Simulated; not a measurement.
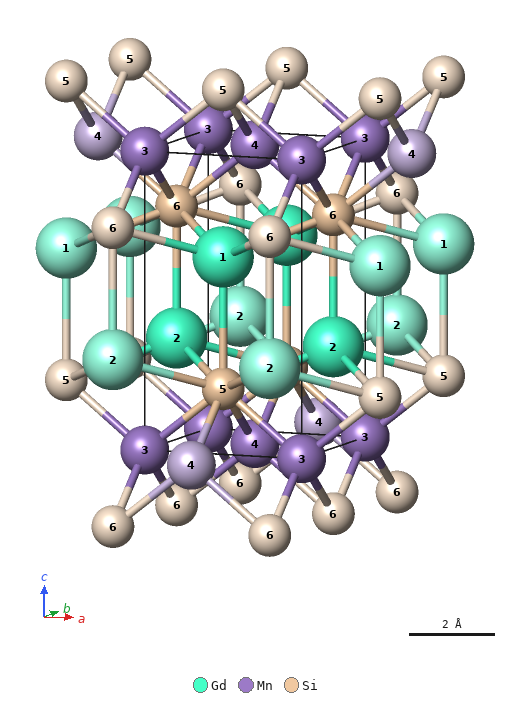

*The structure (ball-and-stick view of the cell of the calculation, seen slightly off an axis; neighbours outside the cell are drawn fainter; atoms are numbered from 1 in the order of the input). An atom can appear more than once, as a periodic image.*

## Single-point calculation, with input and output: GdMnSi

The run: single-point calculation of GdMnSi (6 atoms in the cell). Method and program: DFT PBEsol, scalar-relativistic, plane waves, PAW, spin-polarised.

The structure derives from an entry of the Crystallography Open Database. Figures and captions count atoms from 1; the log counts them from 0 in places.

### The input
```yaml
crystal:
  lattice:
    - [4.02934214, 0.0, 0.0]
    - [0.0, 4.02934214, 0.0]
    - [0.0, 0.0, 7.18378728]
  atoms:
    - { symbol: Gd, position: [0.5, 0.0, 0.661], spin: 7.0 }
    - { symbol: Gd, position: [0.0, 0.5, 0.339], spin: 7.0 }
    - { symbol: Mn, position: [0.0, 0.0, 0.0], spin: 3.5 }
    - { symbol: Mn, position: [0.5, 0.5, 0.0], spin: 3.5 }
    - { symbol: Si, position: [0.5, 0.0, 0.22] }
    - { symbol: Si, position: [0.0, 0.5, 0.78] }
basis:
  ecutwfc: 420
kpoints:
  mp_grid: { grid: [4, 4, 4] }
hamiltonian:
  xc: pbesol
scf:
  occupations: { method: gaussian, width: 0.1 }
  lower_state_search: "off"
output:
  forces: true
  stress: true
  eigenvalues: true
  populations: true
  hubbard: { sites: [{ species: Gd, l: f }] }
magnetization:
  spin_polarized: true
```

Hardware: 8 threads of Intel Xeon @ 2.50GHz (Skylake/Cascade Lake), 32 GiB of memory available, shared host.

Launch command:
```bash
dft run input.yaml --threads 8 --pin off --max-ram 14336MiB --backend cpu --events-out ev --progress --plain --runs-dir out
```

### Log
```
Gd: projections on atomic orbitals take those of the free atom [Kr 4d10] 4f7 5s2 5p6 5d1 6s2, of charge +0.00 (hamiltonian.pseudopotentials.projection_atoms); the dataset's partial waves leave at most 2.5e-4 of an orbital's norm unspanned inside its sphere
Engine: dft, x86_64-unknown-linux-gnu
Pseudopotentials: kind: paw
Pseudopotential: Gd, paw, valence charge 18, recommended cutoff 420 eV (normal), Gd.paw
Pseudopotential: Mn, paw, valence charge 15, recommended cutoff 420 eV (normal), Mn.paw
Pseudopotential: Si, paw, valence charge 4, recommended cutoff 420 eV (normal), Si.paw
Functional definition: PBEsol
  exchange = pbesol_x
  correlation = pbesol_c
Crystal: 6 atoms, lattice volume = 116.633 Å³
Basis set: ecut = 420 eV, 2313 PW (Γ), exchange–correlation on 54×54×100 points (8 copies of the dense FFT grid, shifted against one another)
Bands: 57, of which v1, the nominal top of the filled ones, is band 37 counted from 1 (36 counted from 0)
Symmetry: 16 space group operations
Space group: P4/nmm (ITA 129), of the structure as read, at distance tolerance 4.9e-5 Å
Magnetic group: BNS 129.411 (UNI 1071), of the structure as read, at distance tolerance 4.9e-5 Å
k-points: 18 of 64
Non-local potential: Gd, projectors of the file, l = 0: 3, l = 1: 2, l = 2: 2, l = 3: 3
Non-local potential: Mn, projectors of the file, l = 0: 3, l = 1: 2, l = 2: 3, l = 3: 1
Non-local potential: Si, projectors of the file, l = 0: 2, l = 1: 2, l = 2: 2
PAW form: soft (Blöchl's): semilocal exchange-correlation on the pseudo side does not see the compensation charge
PAW frozen core: Gd, regenerated for the run's functional, and the local potential with it (the file was generated under x = pbe(κ = 0.804, μ = 0.2195149727645171), c = pbe(β = 0.06672455060314922))
PAW frozen core: Mn, regenerated for the run's functional, and the local potential with it (the file was generated under x = pbe(κ = 0.804, μ = 0.2195149727645171), c = pbe(β = 0.06672455060314922))
PAW frozen core: Si, regenerated for the run's functional, and the local potential with it (the file was generated under x = pbe(κ = 0.804, μ = 0.2195149727645171), c = pbe(β = 0.06672455060314922))
PAW one-centre angular grid: Gd, 590 points (default); XC on 64 Gauss nodes
PAW one-centre angular grid: Mn, 590 points (default); XC on 64 Gauss nodes
PAW one-centre angular grid: Si, 110 points (default); XC on 64 Gauss nodes
Initial density: superposition of atomic densities (chi_scale 0.1, normalization cell)
Starting moments: Σ|m| = 21 μB on 4 of 6 sites
Initial wavefunctions: pseudopotential atomic-orbital guess
Functional: x = pbesol(κ = 0.804, μ = 0.12345679012345678), c = pbesol(β = 0.046)
SCF iter   1: F=—  HF=-27435.536043 eV  |F-HF|=—  |Δ(HF+E_count)|=         —  Δρ=2.32e-1 (↑1.63e-1 ↓2.32e-1)  dr2=2.46e1  dr2_m=4.09e1  M=20.153 μB ∫|m|=20.416 μB  β_m=0.30  ethr=3.10e-3  ⟨swp⟩=6.5  Hψ=7900  notcnv=0  defer=5
preconditioner: auto → Kerker (q_TF=auto, 2.529 Å⁻¹)  [metal: Δε(μ)=0.020 eV  Ē_g=9.020 eV  σ=0.100 eV  W_gap=0.11  n_scr=36 (ndim 8)  ℏωp=25.3 eV  f_vac=0.000  D(μ)=8.95/eV (n_scr^D=108)]
spin=Collinear: Kerker preconditioning applied to the charge; magnetization (m = ρ↑ − ρ↓) channel mixes plain (no charge-response kernel on spin).
SCF iter   2: F=—  HF=-27437.007403 eV  |F-HF|=—  |Δ(HF+E_count)|=    1.47e0  Δρ=1.51e-1 (↑1.51e-1 ↓1.39e-1)  dr2=3.43e0  dr2_m=2.16e1  M=20.163 μB ∫|m|=20.484 μB  β_m=0.30  ethr=3.10e-3  ⟨swp⟩=3.2  Hψ=4438  notcnv=0  defer=173
SCF iter   3: F=—  HF=-27438.269735 eV  |F-HF|=—  |Δ(HF+E_count)|=    1.26e0  Δρ=1.21e-1 (↑9.71e-2 ↓1.21e-1)  dr2=7.44e0  dr2_m=1.25e1  M=19.818 μB ∫|m|=20.206 μB  β_m=0.30  ethr=3.10e-3  ⟨swp⟩=3.4  Hψ=3777  notcnv=0  defer=173
SCF iter   4: F=—  HF=-27438.524406 eV  |F-HF|=—  |Δ(HF+E_count)|=   2.55e-1  Δρ=8.06e-2 (↑7.25e-2 ↓8.06e-2)  dr2=5.80e-1  dr2_m=6.24e0  M=20.057 μB ∫|m|=20.471 μB  β_m=0.30  ethr=3.10e-3  ⟨swp⟩=2.8  Hψ=3033  notcnv=0  defer=174
SCF iter   5: F=—  HF=-27438.867698 eV  |F-HF|=—  |Δ(HF+E_count)|=   3.43e-1  Δρ=5.61e-2 (↑5.61e-2 ↓5.09e-2)  dr2=1.19e-1  dr2_m=3.05e0  M=20.037 μB ∫|m|=20.471 μB  β_m=0.30  ethr=7.84e-4  ⟨swp⟩=3.2  Hψ=3585  notcnv=0  defer=174
SCF iter   6: F=—  HF=-27439.094205 eV  |F-HF|=—  |Δ(HF+E_count)|=   2.27e-1  Δρ=4.09e-2 (↑3.94e-2 ↓4.09e-2)  dr2=3.61e-2  dr2_m=1.72e0  M=19.884 μB ∫|m|=20.352 μB  β_m=0.30  ethr=1.61e-4  ⟨swp⟩=2.6  Hψ=3355  notcnv=0  defer=172
SCF iter   7: F=—  HF=-27439.212494 eV  |F-HF|=—  |Δ(HF+E_count)|=   1.18e-1  Δρ=2.88e-2 (↑2.88e-2 ↓2.87e-2)  dr2=7.92e-3  dr2_m=8.83e-1  M=19.790 μB ∫|m|=20.272 μB  β_m=0.30  ethr=4.87e-5  ⟨swp⟩=2.1  Hψ=3173  notcnv=0  defer=172
SCF iter   8: F=—  HF=-27439.279079 eV  |F-HF|=—  |Δ(HF+E_count)|=   6.66e-2  Δρ=2.16e-2 (↑2.09e-2 ↓2.16e-2)  dr2=1.56e-2  dr2_m=4.84e-1  M=19.708 μB ∫|m|=20.202 μB  β_m=0.30  ethr=1.07e-5  ⟨swp⟩=2.0  Hψ=2951  notcnv=0  defer=172
Mixer restart at iter 8: flushing history
spin-set hold released at iteration 8 (site moments contracting): the magnetisation degrees of freedom join the quasi-Newton model from the next iteration; the mixer history was flushed
SCF iter   9: F=—  HF=-27439.317358 eV  |F-HF|=—  |Δ(HF+E_count)|=   3.83e-2  Δρ=1.57e-2 (↑1.57e-2 ↓1.57e-2)  dr2=5.96e-3  dr2_m=2.63e-1  M=19.656 μB ∫|m|=20.157 μB  β_m=0.65  ethr=1.07e-5  ⟨swp⟩=2.0  Hψ=2757  notcnv=0  defer=172
SCF iter  10: F=—  HF=-27439.387977 eV  |F-HF|=—  |Δ(HF+E_count)|=   7.06e-2  Δρ=9.10e-3 (↑4.24e-3 ↓9.10e-3)  dr2=3.28e-1  dr2_m=7.36e-3  M=19.397 μB ∫|m|=19.929 μB  β_m=0.51  ethr=8.06e-6  ⟨swp⟩=2.3  Hψ=3857  notcnv=0  defer=172
SCF iter  11: F=—  HF=-27439.368462 eV  |F-HF|=—  |Δ(HF+E_count)|=   1.95e-2  Δρ=2.24e-3 (↑2.17e-3 ↓2.24e-3)  dr2=7.18e-3  dr2_m=4.85e-3  M=19.459 μB ∫|m|=19.977 μB  β_m=0.75  ethr=8.06e-6  ⟨swp⟩=2.1  Hψ=4030  notcnv=0  defer=169
SCF iter  12: F=—  HF=-27439.369207 eV  |F-HF|=—  |Δ(HF+E_count)|=   7.45e-4  Δρ=1.47e-3 (↑3.62e-4 ↓1.47e-3)  dr2=4.74e-3  dr2_m=6.99e-4  M=19.413 μB ∫|m|=19.923 μB  β_m=0.88  ethr=8.06e-6  ⟨swp⟩=2.2  Hψ=3097  notcnv=0  defer=171
SCF iter  13: F=—  HF=-27439.369711 eV  |F-HF|=—  |Δ(HF+E_count)|=   5.05e-4  Δρ=5.91e-4 (↑4.82e-4 ↓5.91e-4)  dr2=1.07e-3  dr2_m=8.23e-5  M=19.406 μB ∫|m|=19.910 μB  β_m=0.66  ethr=6.40e-6  ⟨swp⟩=2.3  Hψ=2960  notcnv=0  defer=171
SCF iter  14: F=—  HF=-27439.369112 eV  |F-HF|=—  |Δ(HF+E_count)|=   5.99e-4  Δρ=1.63e-4 (↑1.48e-4 ↓1.63e-4)  dr2=8.83e-5  dr2_m=5.43e-6  M=19.397 μB ∫|m|=19.900 μB  β_m=0.79  ethr=1.45e-6  ⟨swp⟩=2.0  Hψ=3201  notcnv=0  defer=171
SCF iter  15: F=—  HF=-27439.369094 eV  |F-HF|=—  |Δ(HF+E_count)|=   1.80e-5  Δρ=7.10e-5 (↑4.65e-5 ↓7.10e-5)  dr2=2.27e-5  dr2_m=7.00e-7  M=19.395 μB ∫|m|=19.897 μB  β_m=0.84  ethr=1.19e-7  ⟨swp⟩=2.2  Hψ=2722  notcnv=0  defer=171
SCF iter  16: F=—  HF=-27439.369095 eV  |F-HF|=—  |Δ(HF+E_count)|=   5.60e-7  Δρ=2.62e-5 (↑2.44e-5 ↓2.62e-5)  dr2=4.57e-6  dr2_m=6.10e-8  M=19.396 μB ∫|m|=19.898 μB  β_m=0.92  ethr=3.07e-8  ⟨swp⟩=1.0  Hψ=1875  notcnv=0  defer=171
SCF iter  17: F=-27439.369095 eV  HF=-27439.369095 eV  |F-HF|=3.04e-8  |Δ(HF+E_count)|=   2.62e-8  Δρ=4.77e-6 (↑2.72e-6 ↓4.77e-6)  dr2=6.54e-8  dr2_m=7.38e-9  M=19.396 μB ∫|m|=19.898 μB  ethr=1.35e-10  ⟨swp⟩=12.3  Hψ=10291  notcnv=0
SCF 1 converged in 17 iterations: F = -27439.369095 eV  dr2 = 6.54e-8
  greatest PAW one-centre occupation: 1.000 electrons in one spin orbital (limit 2), on the Mn atom at site 3 (counted from 0), in its partial waves of l = 1
```

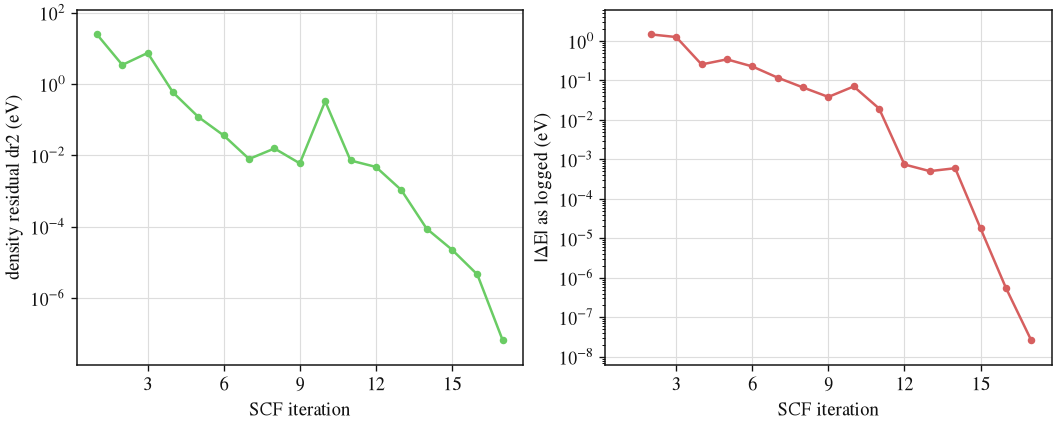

*Convergence of the self-consistent field: density residual dr2 and size of the energy change against the SCF iteration.*

The residual falls unevenly and jumps up by a factor of two or more 2 times on the way down.

```
SCF converged after 17 iterations
Magnetization: 19.3963 μB (46.6981 up, 27.3019 down)
Absolute magnetization: 19.8984 μB (∫|ρ↑−ρ↓|, with the PAW one-centre terms)
Spin contamination: 0.1895 ħ² per cell (⟨S²⟩ above its minimum at these occupations)
Per-site moments (μB) at R_I (Å): [(7.066845051812128, 1.227047306530684), (7.066845051812126, 1.227047306530684), (2.2557516174196115, 1.0562471991561138), (2.2557516174196097, 1.0562471991561138), (-0.09463549855325705, 1.0562471991561138), (-0.09463549855325694, 1.0562471991561138)]
Free energy (F): -27439.369095 eV
Harris-Foulkes:  -27439.369095 eV  (|F-HF|=3.04e-8)
Internal energy: -27439.342860 eV  (E = F + TS)
E sigma→0 (E₀):  -27439.355977 eV
Entropy (-TS):   -0.026235 eV (-4.372 meV/atom)
Fermi energy:    12.733356 eV
--- Per-component energies (eV) ---
  E_band       = -497.921517
  E_kinetic    = 1498.042178
  E_local      = -9073.866816  (includes V_loc(G=0)·N_el)
  E_nonlocal   = 1120.102548
  E_hartree    = 3830.233056
  E_xc         = -799.550334
  E_vxc        = -890.136770  (∫ρ·V_xc dr)
  E_paw        = -16232.325009  (= ΣΔE_a)
  E_vpaw       = -812.520790  (= ΣTr[D̂ρ^β])
  E_aug_tail   = -0.000007  (compensation charges beyond the density's cutoff)
  E_ewald      = -7783.703240
  E_core_change = 1.724764  (= ΣΔE_core)
  E_smearing   = -0.026235  (= −TS)
  E_closure    = 0.000000  (closes the sum)
  Σ components = -27439.369095   (vs F -27439.369095, Δ=0.00e0)
--- Forces (eV/Å), atoms counted from 1 ---
  atom   1  Gd     0.00000000     0.00000000     0.55509316
  atom   2  Gd     0.00000000     0.00000000    -0.55509316
  atom   3  Mn     0.00000000     0.00000000    -0.00000000
  atom   4  Mn     0.00000000     0.00000000     0.00000000
  atom   5  Si    -0.00000000     0.00000000    -1.15919903
  atom   6  Si    -0.00000000     0.00000000     1.15919903
  max |Σ_I F_I| component: 1.15e-19 eV/Å
--- Stress (GPa, compression-positive) ---
       -8.902254       0.000000       0.000000
        0.000000      -8.902254       0.000000
        0.000000       0.000000      -8.642653
  P = ⅓ Tr σ = -8.8157 GPa (-88.157 kbar)
--- Band table (eV; the first three rows and the last of 36) ---
  k-point 0 ↑: bands = ["-67.0245", "-67.0072", "-35.9180", "-35.9103", "-35.9103", "-35.8983", "-35.8240", "-35.8240", "-31.9118", "-31.8765", "-9.4532", "-9.3817", "-9.3817", "-9.2359", "-9.2313", "-9.2313", "3.5357", "5.0904", "8.1373", "8.4696", "8.4820", "8.4820", "8.5058", "8.5058", "8.5066", "8.5137", "8.5421", "8.5534", "8.5534", "8.5578", "8.5637", "8.5637", "8.5810", "9.3195", "9.8288", "9.8288", "10.3940", "10.4524", "11.2990", "11.3602", "11.3602", "11.9314", "12.0488", "12.3939", "12.3939", "12.9156", "13.0337", "13.1257", "14.8051", "14.8183", "14.8183", "14.9961", "15.0754", "15.0754", "16.0370", "17.0822", "17.5282"]
  k-point 1 ↑: bands = ["-67.0245", "-67.0072", "-35.9180", "-35.9103", "-35.9103", "-35.8983", "-35.8240", "-35.8240", "-31.9115", "-31.8768", "-9.4489", "-9.3819", "-9.3819", "-9.2411", "-9.2310", "-9.2310", "3.6915", "4.8930", "8.1874", "8.4750", "8.4806", "8.4806", "8.4998", "8.5007", "8.5007", "8.5104", "8.5308", "8.5350", "8.5584", "8.5584", "8.5661", "8.5661", "8.5763", "9.1091", "9.8440", "9.8440", "10.3986", "10.6127", "11.3476", "11.3476", "11.4013", "11.9914", "12.0323", "12.0944", "12.3459", "12.3459", "13.1257", "13.7835", "14.6740", "14.6740", "14.9281", "15.3235", "15.3235", "15.3701", "16.1189", "17.1810", "17.7202"]
  k-point 2 ↑: bands = ["-67.0245", "-67.0072", "-35.9180", "-35.9103", "-35.9103", "-35.8983", "-35.8240", "-35.8240", "-31.9111", "-31.8771", "-9.4444", "-9.3821", "-9.3821", "-9.2464", "-9.2308", "-9.2308", "3.9300", "4.6088", "8.3671", "8.4517", "8.4794", "8.4794", "8.4834", "8.4964", "8.4964", "8.5147", "8.5168", "8.5300", "8.5620", "8.5620", "8.5689", "8.5689", "8.5710", "8.7971", "9.8599", "9.8599", "10.4033", "10.8907", "11.3311", "11.3311", "11.4276", "11.5330", "12.0518", "12.1666", "12.3089", "12.3089", "13.1257", "14.1197", "14.5445", "14.5445", "14.8681", "15.5969", "15.5969", "15.9058", "16.1929", "17.5840", "18.1524"]
  k-point 17 ↓: bands = ["-64.5700", "-64.5700", "-33.5515", "-33.5515", "-33.4615", "-33.4615", "-33.4339", "-33.4339", "-28.7762", "-28.7762", "-7.3000", "-7.3000", "-7.0430", "-7.0430", "-7.0203", "-7.0203", "5.5532", "5.5532", "9.0973", "9.0973", "10.5985", "10.5985", "11.2572", "11.2572", "12.3054", "12.3054", "12.3672", "12.3672", "13.4134", "13.4134", "13.6205", "13.6205", "13.6727", "13.6727", "13.7036", "13.7036", "13.7158", "13.7158", "13.7307", "13.7307", "13.7533", "13.7533", "13.7564", "13.7564", "14.1001", "14.1001", "14.1197", "14.1197", "15.1587", "15.1587", "17.6924", "17.6924", "18.6673", "18.6673", "18.6972", "18.6972", "19.0967"]
--- Löwdin populations: 6 sites ---
  site symbol       q [e]    m [muB]
     0     Gd     17.8547     7.4027
     1     Gd     17.8547     7.4027
     2     Mn     14.4319     2.4280
     3     Mn     14.4319     2.4280
     4     Si      4.4861    -0.1569
     5     Si      4.4861    -0.1569
  spilling = 0.006144 (of n_electrons = 74.000000)
--- Occupation matrices: 2 shells (Löwdin-built; ε = 2.00e-2, provisional) ---
  Gd0 f_4F: site group C4v (4mm)
  Gd0 f_4F up     Tr n = 6.9919  λ = 0.999 0.999 0.999 0.999 0.999 0.999 0.999  [7× z3 0.14 E(0.57)]
  Gd0 f_4F dn     Tr n = 0.1086  λ = 0.006 0.014 0.014 0.017 0.017 0.018 0.021  [7× z3 0.14 E(0.57)]
  Gd1 f_4F: site group C4v (4mm)
  Gd1 f_4F up     Tr n = 6.9919  λ = 0.999 0.999 0.999 0.999 0.999 0.999 0.999  [7× z3 0.14 E(0.57)]
  Gd1 f_4F dn     Tr n = 0.1086  λ = 0.006 0.014 0.014 0.017 0.017 0.018 0.021  [7× z3 0.14 E(0.57)]
  Tr n, λ and their labels are of the run-group-symmetrised matrices; stabiliser: 16 of 32 elements of G0×{1,Θ} (closed), max defect 2.8e-15 at τ = 4.2e-3
```

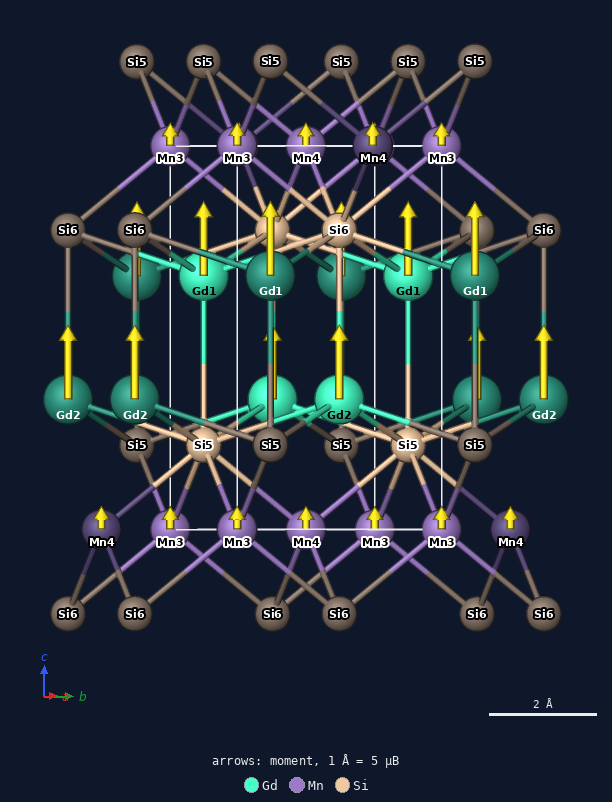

*Magnetic moments of the sites as yellow arrows (ball-and-stick view of the cell of the calculation, seen at an oblique angle; neighbours outside the cell are drawn fainter; atoms are numbered from 1 in the order of the input); small moments hardly show. The run is collinear, so the axis drawn is arbitrary.*

Site moments: Gd1, Gd2 (7.07 μB); Mn3, Mn4 (2.26 μB); Si5, Si6 (−0.09 μB). They are counted near the atoms and needn't add up to the moment of the cell.

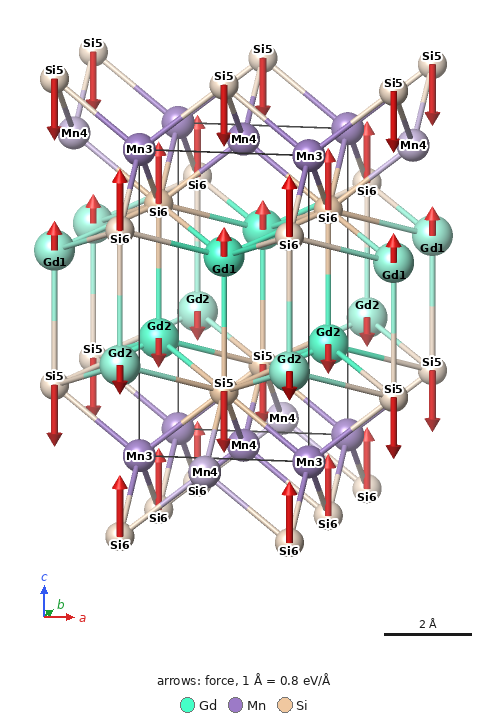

*Forces on the atoms as red arrows (ball-and-stick view of the cell of the calculation, seen slightly off an axis; neighbours outside the cell are drawn fainter; atoms are numbered from 1 in the order of the input).*

The largest act on Si5, Si6 (1.16 eV/Å); Gd1, Gd2 (0.56 eV/Å). The geometry is not a stationary point of this energy.

### Key numbers

| quantity | value |
| --- | --- |
| outcome | converged |
| space group (tolerance 0.01 Å) | P4/nmm (129) |
| electrons treated | 74 |
| free energy | −27439.3691 eV |
| Fermi energy | 12.733 eV |
| gap on the k-point mesh | none (metallic) |
| net moment of the cell | 19.40 μB |
| integrated absolute moment | 19.90 μB |
| pressure | −8.82 GPa |
| largest force (length of the vector) | 1.159 eV/Å |
| wall time | 5.5 s (CPU time 35 s) |
| peak memory | 0.82 GiB |

The electronic state found may not be the lowest one. The cell is under a tension of 8.8 GPa at this level, so it is not at its equilibrium volume.
